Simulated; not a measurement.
**Phonon calculation, with input and output: ZnS (part 1 of 2)**

The run: phonon calculation of ZnS (P6₃mc, 4 atoms in the cell). Method and program: DFT PBEsol, scalar-relativistic, plane waves, PAW, no spin polarisation.

The structure derives from an entry of the Crystallography Open Database. It belongs to a series of runs on one base structure; here: phonons by finite displacements. Figures and captions count atoms from 1; the log counts them from 0 in places.

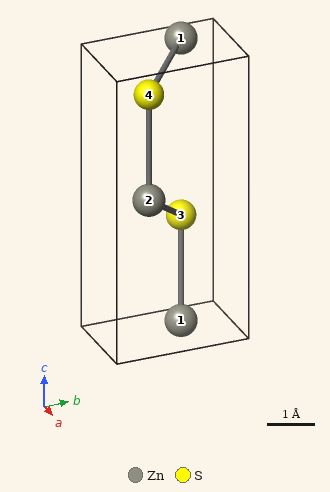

The input geometry (ball-and-stick view of the cell of the calculation, seen slightly off an axis; atoms are numbered from 1 in the order of the input). An atom can appear more than once, as a periodic image. Near neighbours in the periodic cell (some may lie outside the picture): Zn has 4 S at 2.32 Å; S has 4 Zn at 2.32 Å.

### Input file
```yaml
crystal:
  lattice:
    - [3.7816882558, 0.0, 0.0]
    - [-1.8908441279, 3.2750380987, 0.0]
    - [0.0, 0.0, 6.2098150251]
  atoms:
    - { symbol: Zn, position: [0.3333333333, 0.6666666667, 0.0054677507] }
    - { symbol: Zn, position: [0.6666666667, 0.3333333333, 0.5054677507] }
    - { symbol: S, position: [0.3333333333, 0.6666666667, 0.3795322493] }
    - { symbol: S, position: [0.6666666667, 0.3333333333, 0.8795322493] }
basis:
  ecutwfc: 420
  ecutrho_ratio: 4
kpoints:
  mp_grid: { grid: [8, 8, 4] }
hamiltonian:
  xc: pbesol
scf:
  occupations: { method: gaussian, width: 0.05 }
output: {}
phonons:
  method: fd
  supercell: [2, 2, 1]
  qpath:
    path:
      - [[0.0, 0.0, 0.0], [0.5, 0.0, 0.0], [0.33333333, 0.33333333, 0.0], [0.0, 0.0, 0.0], [0.0, 0.0, 0.5], [0.5, 0.0, 0.5], [0.33333333, 0.33333333, 0.5], [0.0, 0.0, 0.5]]
      - [[0.5, 0.0, 0.5], [0.5, 0.0, 0.0]]
      - [[0.33333333, 0.33333333, 0.5], [0.33333333, 0.33333333, 0.0]]
    npoints: 6
  temperatures: { t_min: 0, t_max: 1000, t_step: 100 }
```

Run on 4 threads of Intel Xeon @ 2.50GHz (Skylake/Cascade Lake), 16 GiB of memory available, shared host.

Launched with:
```bash
dft run input.yaml --threads 4 --pin off --max-ram 7168MiB --backend cpu --events-out ev --progress --plain --runs-dir out
```

### Output
```
Engine: dft, x86_64-unknown-linux-gnu
Pseudopotentials: kind: paw
Pseudopotential: Zn, paw, valence charge 12, recommended cutoff 420 eV (normal), Zn.paw
Pseudopotential: S, paw, valence charge 6, recommended cutoff 420 eV (normal), S.paw
Functional definition: PBEsol
  exchange = pbesol_x
  correlation = pbesol_c
Crystal: 16 atoms, lattice volume = 307.639 Å³
Basis set: ecut = 420 eV, 6033 PW (Γ), exchange–correlation on 108×108×90 points (8 copies of the dense FFT grid, shifted against one another)
Bands: 88, of which v1, the nominal top of the filled ones, is band 72 counted from 1 (71 counted from 0)
Symmetry: 48 space group operations
k-points: 12 of 64 (time reversal used)
Non-local potential: Zn, projectors of the file, l = 0: 2, l = 1: 2, l = 2: 3, l = 3: 1
Non-local potential: S, projectors of the file, l = 0: 2, l = 1: 2, l = 2: 2
PAW form: soft (Blöchl's): semilocal exchange-correlation on the pseudo side does not see the compensation charge
PAW frozen core: Zn, regenerated for the run's functional, and the local potential with it (the file was generated under x = pbe(κ = 0.804, μ = 0.2195149727645171), c = pbe(β = 0.06672455060314922))
PAW frozen core: S, regenerated for the run's functional, and the local potential with it (the file was generated under x = pbe(κ = 0.804, μ = 0.2195149727645171), c = pbe(β = 0.06672455060314922))
PAW one-centre angular grid: Zn, 590 points (default); XC on 64 Gauss nodes
PAW one-centre angular grid: S, 110 points (default); XC on 64 Gauss nodes
Initial density: handed on by an earlier stage of this run
Initial wavefunctions: those handed on with the density
Functional: x = pbesol(κ = 0.804, μ = 0.12345679012345678), c = pbesol(β = 0.046)
SCF iter   1: F=—  HF=-33339.481236 eV  |F-HF|=—  |Δ(HF+E_count)|=         —  Δρ=5.66e-8  dr2=8.87e-12  ethr=1.00e-12  ⟨swp⟩=3.0  Hψ=2706  notcnv=0
preconditioner: auto → Resta (q_TF=auto, 2.404 Å⁻¹)  ε∞=6.7  [insulator: Δε(μ)=2.153 eV  Ē_g=10.667 eV  σ=0.050 eV  W_gap=1.00  n_scr=70 (ndim 8)  ℏωp=25.4 eV  f_vac=0.032  D(μ)=0.00/eV (n_scr^D=0)  ε∞_Penn≈6.7]
SCF iter   2: F=-33339.481236 eV  HF=-33339.481236 eV  |F-HF|=7.28e-12  |Δ(HF+E_count)|=  1.46e-11  Δρ=4.12e-8  dr2=4.60e-12  ethr=1.00e-12  ⟨swp⟩=2.3  Hψ=1981  notcnv=0
SCF 1 converged in 2 iterations: F = -33339.481236 eV  dr2 = 4.60e-12
  greatest PAW one-centre occupation: 0.983 electrons in one spin orbital (limit 2), on the Zn atom at site 12 (counted from 0), in its partial waves of l = 2
Symmetry: 2 space group operations
k-points: 24 of 64 (time reversal used)
iter 1 solved again at ethr=6.35e-9 eV; its pass at ethr=3.10e-3 eV (dr2=9.14e-6 eV) is discarded
SCF iter   1: F=—  HF=-33339.481337 eV  |F-HF|=—  |Δ(HF+E_count)|=         —  Δρ=6.58e-5  dr2=7.78e-6  ethr=6.35e-9  ⟨swp⟩=3.0  Hψ=8748  notcnv=0  defer=27
preconditioner: auto → Resta (q_TF=auto, 2.404 Å⁻¹)  ε∞=6.7  [insulator: Δε(μ)=2.152 eV  Ē_g=10.667 eV  σ=0.050 eV  W_gap=1.00  n_scr=70 (ndim 8)  ℏωp=25.4 eV  f_vac=0.032  D(μ)=0.00/eV (n_scr^D=0)  ε∞_Penn≈6.7]
SCF iter   2: F=—  HF=-33339.481213 eV  |F-HF|=—  |Δ(HF+E_count)|=   1.24e-4  Δρ=3.18e-5  dr2=1.78e-6  ethr=5.40e-9  ⟨swp⟩=2.4  Hψ=3395  notcnv=0  defer=27
SCF iter   3: F=—  HF=-33339.481213 eV  |F-HF|=—  |Δ(HF+E_count)|=   4.57e-7  Δρ=5.03e-6  dr2=1.30e-7  ethr=1.23e-9  ⟨swp⟩=2.0  Hψ=3441  notcnv=0  defer=27
SCF iter   4: F=—  HF=-33339.481213 eV  |F-HF|=—  |Δ(HF+E_count)|=   6.50e-9  Δρ=4.96e-6  dr2=6.45e-8  ethr=8.99e-11  ⟨swp⟩=2.0  Hψ=3443  notcnv=0  defer=27
SCF iter   5: F=—  HF=-33339.481213 eV  |F-HF|=—  |Δ(HF+E_count)|=   2.88e-8  Δρ=8.43e-7  dr2=4.96e-9  ethr=4.48e-11  ⟨swp⟩=2.0  Hψ=3443  notcnv=0  defer=27
SCF iter   6: F=—  HF=-33339.481213 eV  |F-HF|=—  |Δ(HF+E_count)|=  7.64e-10  Δρ=2.85e-7  dr2=4.06e-10  ethr=3.44e-12  ⟨swp⟩=2.0  Hψ=3502  notcnv=0  defer=27
SCF iter   7: F=—  HF=-33339.481213 eV  |F-HF|=—  |Δ(HF+E_count)|=  9.46e-11  Δρ=1.26e-7  dr2=4.71e-11  ethr=1.00e-12  ⟨swp⟩=2.5  Hψ=3394  notcnv=0  defer=27
SCF iter   8: F=—  HF=-33339.481213 eV  |F-HF|=—  |Δ(HF+E_count)|=  3.64e-11  Δρ=1.45e-7  dr2=3.83e-11  ethr=1.00e-12  ⟨swp⟩=2.0  Hψ=2849  notcnv=0  defer=27
SCF iter   9: F=-33339.481213 eV  HF=-33339.481213 eV  |F-HF|=7.28e-12  |Δ(HF+E_count)|=  2.91e-11  Δρ=2.92e-8  dr2=2.76e-12  ethr=1.00e-12  ⟨swp⟩=4.1  Hψ=9119  notcnv=0
SCF 2 converged in 9 iterations: F = -33339.481213 eV  dr2 = 2.76e-12
  greatest PAW one-centre occupation: 0.983 electrons in one spin orbital (limit 2), on the Zn atom at site 5 (counted from 0), in its partial waves of l = 2
iter 1 solved again at ethr=1.57e-12 eV; its pass at ethr=3.10e-3 eV (dr2=2.26e-9 eV) is discarded
SCF iter   1: F=—  HF=-33339.481337 eV  |F-HF|=—  |Δ(HF+E_count)|=         —  Δρ=1.28e-6  dr2=1.86e-9  ethr=1.57e-12  ⟨swp⟩=3.0  Hψ=8497  notcnv=0  defer=5
SCF iter   2: F=—  HF=-33339.481215 eV  |F-HF|=—  |Δ(HF+E_count)|=   1.22e-4  Δρ=5.04e-7  dr2=2.68e-10  ethr=1.29e-12  ⟨swp⟩=3.6  Hψ=5235  notcnv=0  defer=5
SCF iter   3: F=—  HF=-33339.481215 eV  |F-HF|=—  |Δ(HF+E_count)|=  7.28e-11  Δρ=3.47e-7  dr2=1.29e-10  ethr=1.00e-12  ⟨swp⟩=2.2  Hψ=2749  notcnv=0  defer=5
SCF iter   4: F=—  HF=-33339.481215 eV  |F-HF|=—  |Δ(HF+E_count)|=  1.46e-11  Δρ=1.16e-7  dr2=1.68e-11  ethr=1.00e-12  ⟨swp⟩=1.0  Hψ=1907  notcnv=0  defer=5
SCF iter   5: F=-33339.481215 eV  HF=-33339.481215 eV  |F-HF|=1.46e-11  |Δ(HF+E_count)|=    0.00e0  Δρ=2.42e-8  dr2=1.05e-12  ethr=1.00e-12  ⟨swp⟩=5.0  Hψ=8954  notcnv=0
SCF 3 converged in 5 iterations: F = -33339.481215 eV  dr2 = 1.05e-12
  greatest PAW one-centre occupation: 0.983 electrons in one spin orbital (limit 2), on the Zn atom at site 0 (counted from 0), in its partial waves of l = 2
iter 1 solved again at ethr=2.77e-9 eV; its pass at ethr=3.10e-3 eV (dr2=3.99e-6 eV) is discarded
SCF iter   1: F=—  HF=-33339.481330 eV  |F-HF|=—  |Δ(HF+E_count)|=         —  Δρ=4.92e-5  dr2=4.56e-6  ethr=2.77e-9  ⟨swp⟩=3.0  Hψ=8103  notcnv=0  defer=33
SCF iter   2: F=—  HF=-33339.481207 eV  |F-HF|=—  |Δ(HF+E_count)|=   1.23e-4  Δρ=2.64e-5  dr2=1.41e-6  ethr=2.77e-9  ⟨swp⟩=2.0  Hψ=3391  notcnv=0  defer=33
SCF iter   3: F=—  HF=-33339.481207 eV  |F-HF|=—  |Δ(HF+E_count)|=   6.92e-8  Δρ=1.30e-5  dr2=2.87e-7  ethr=9.77e-10  ⟨swp⟩=2.0  Hψ=3433  notcnv=0  defer=33
SCF iter   4: F=—  HF=-33339.481207 eV  |F-HF|=—  |Δ(HF+E_count)|=   1.82e-7  Δρ=2.35e-6  dr2=1.24e-8  ethr=2.00e-10  ⟨swp⟩=2.0  Hψ=3441  notcnv=0  defer=33
SCF iter   5: F=—  HF=-33339.481207 eV  |F-HF|=—  |Δ(HF+E_count)|=   2.50e-9  Δρ=4.39e-7  dr2=7.42e-10  ethr=8.63e-12  ⟨swp⟩=2.8  Hψ=3870  notcnv=0  defer=33
SCF iter   6: F=—  HF=-33339.481207 eV  |F-HF|=—  |Δ(HF+E_count)|=  2.47e-10  Δρ=1.67e-7  dr2=9.77e-11  ethr=1.00e-12  ⟨swp⟩=2.6  Hψ=3594  notcnv=0  defer=33
SCF iter   7: F=—  HF=-33339.481207 eV  |F-HF|=—  |Δ(HF+E_count)|=  1.02e-10  Δρ=1.78e-7  dr2=6.10e-11  ethr=1.00e-12  ⟨swp⟩=2.0  Hψ=2862  notcnv=0  defer=33
SCF iter   8: F=—  HF=-33339.481207 eV  |F-HF|=—  |Δ(HF+E_count)|=  2.91e-11  Δρ=5.17e-8  dr2=7.63e-12  ethr=1.00e-12  ⟨swp⟩=1.1  Hψ=1929  notcnv=0  defer=33
SCF iter   9: F=-33339.481207 eV  HF=-33339.481207 eV  |F-HF|=0.00e0  |Δ(HF+E_count)|=  7.28e-12  Δρ=1.12e-8  dr2=5.98e-13  ethr=1.00e-12  ⟨swp⟩=5.0  Hψ=8895  notcnv=0
SCF 4 converged in 9 iterations: F = -33339.481207 eV  dr2 = 5.98e-13
iter 1 solved again at ethr=1.00e-12 eV; its pass at ethr=3.10e-3 eV (dr2=1.06e-9 eV) is discarded
SCF iter   1: F=—  HF=-33339.481326 eV  |F-HF|=—  |Δ(HF+E_count)|=         —  Δρ=8.21e-7  dr2=9.71e-10  ethr=1.00e-12  ⟨swp⟩=3.0  Hψ=8139  notcnv=0  defer=2
SCF iter   2: F=—  HF=-33339.481205 eV  |F-HF|=—  |Δ(HF+E_count)|=   1.21e-4  Δρ=4.08e-7  dr2=2.61e-10  ethr=1.00e-12  ⟨swp⟩=3.1  Hψ=5052  notcnv=0  defer=2
SCF iter   3: F=—  HF=-33339.481205 eV  |F-HF|=—  |Δ(HF+E_count)|=  3.64e-11  Δρ=2.65e-7  dr2=1.03e-10  ethr=1.00e-12  ⟨swp⟩=1.0  Hψ=1907  notcnv=0  defer=2
SCF iter   4: F=—  HF=-33339.481205 eV  |F-HF|=—  |Δ(HF+E_count)|=  1.46e-11  Δρ=1.24e-7  dr2=2.48e-11  ethr=1.00e-12  ⟨swp⟩=1.0  Hψ=1907  notcnv=0  defer=2
SCF iter   5: F=-33339.481205 eV  HF=-33339.481205 eV  |F-HF|=7.28e-12  |Δ(HF+E_count)|=  1.46e-11  Δρ=2.37e-8  dr2=1.67e-12  ethr=1.00e-12  ⟨swp⟩=4.3  Hψ=9144  notcnv=0
SCF 5 converged in 5 iterations: F = -33339.481205 eV  dr2 = 1.67e-12
SCF converged after 2 iterations
Free energy (F): -33339.481236 eV
Harris-Foulkes:  -33339.481236 eV  (|F-HF|=7.28e-12)
Internal energy: -33339.481236 eV  (E = F + TS)
E sigma→0 (E₀):  -33339.481236 eV
Fermi energy:    7.123185 eV
--- Per-component energies (eV) ---
  E_band       = 57.312689
  E_kinetic    = 1909.297147
  E_local      = -16223.264636  (includes V_loc(G=0)·N_el)
  E_nonlocal   = 5151.202646
  E_hartree    = 6775.388235
  E_xc         = -1857.019474
  E_vxc        = -1122.667699  (∫ρ·V_xc dr)
  E_paw        = -19000.537203  (= ΣΔE_a)
  E_vpaw       = -3208.028369  (= ΣTr[D̂ρ^β])
  E_aug_tail   = -0.002957  (compensation charges beyond the density's cutoff)
  E_ewald      = -10101.419427
  E_core_change = 6.874434  (= ΣΔE_core)
  E_smearing   = -0.000000  (= −TS)
  E_closure    = -0.000000  (closes the sum)
  Σ components = -33339.481236   (vs F -33339.481236, Δ=0.00e0)
```

The PBEsol phonon run behind this took 54 s of wall time on 4 threads of Intel Xeon Platinum 8259CL (Skylake/Cascade Lake). The machine was shared with other jobs. The program was a development build.
